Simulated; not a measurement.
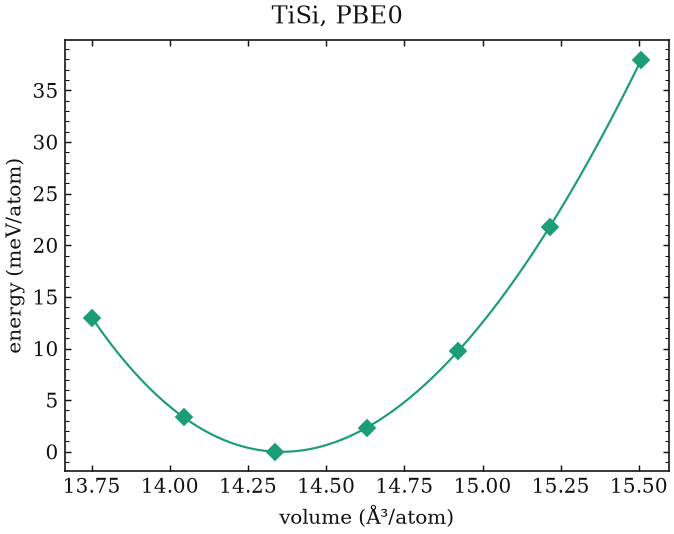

The figure shows the energy against volume for TiSi, space group Cmmm (No. 65).

The given structure:
```
CELL_PARAMETERS angstrom
1.81618 -2.11762 0.00000
1.81618 2.11762 0.00000
0.00000 0.00000 3.80393
ATOMIC_POSITIONS crystal
Ti 0.50000 0.50000 0.00000
Si 0.00000 0.00000 0.50000
```

How it was computed, with an electronic-structure code: plane-wave DFT, no spin polarisation; energies at scaled volumes of the given cell, shape and fractions fixed, counted from the fit's minimum, third-order Birch-Murnaghan fit. Level: PBE0.

- k mesh: 6×6×4
- occupations: Fermi–Dirac
- smearing width: 0.05 eV
- potentials: built-in PAW
- wave cutoff: 420 eV
- density cutoff: 1680 eV

This calculation gives: equilibrium volume 14.36 Å³/atom and bulk modulus 151 GPa.

Now the level changes from PBE0 to LDA. The second calculation uses k mesh 10×10×7. What happens?

The equilibrium volume falls from 14.36 to 13.82 Å³/atom (−3.8 %) and the bulk modulus hardly changes (151 and 154 GPa).

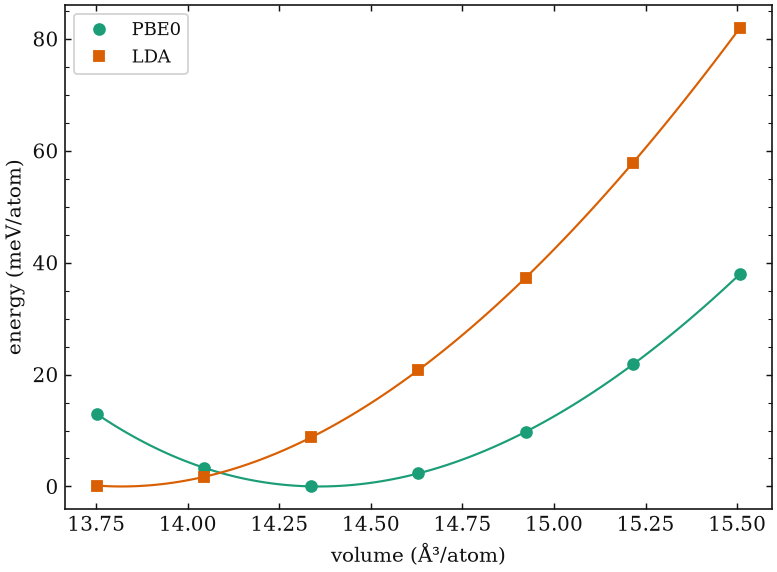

The two results together.

For both, limits of the calculation: the atomic fractions, and in a volume scan the shape, are frozen while scaling, which makes layered, chain and framework solids too stiff.

V0 and the bulk modulus come from third-order Birch–Murnaghan fits.

Wall times with 2 atoms in the input: LDA single point (7 runs), 1.6 to 2.3 s each; PBE0 single point (7 runs), 11 to 13 s each; LDA equation of state, 13 s; PBE0 equation of state, 86 s. They ran on 2 threads of Arm Neoverse V1 or Intel Xeon 6975P-C (Granite Rapids). This isn't a like-for-like benchmark. The hosts were shared, so the times are rough. The program was a development build.
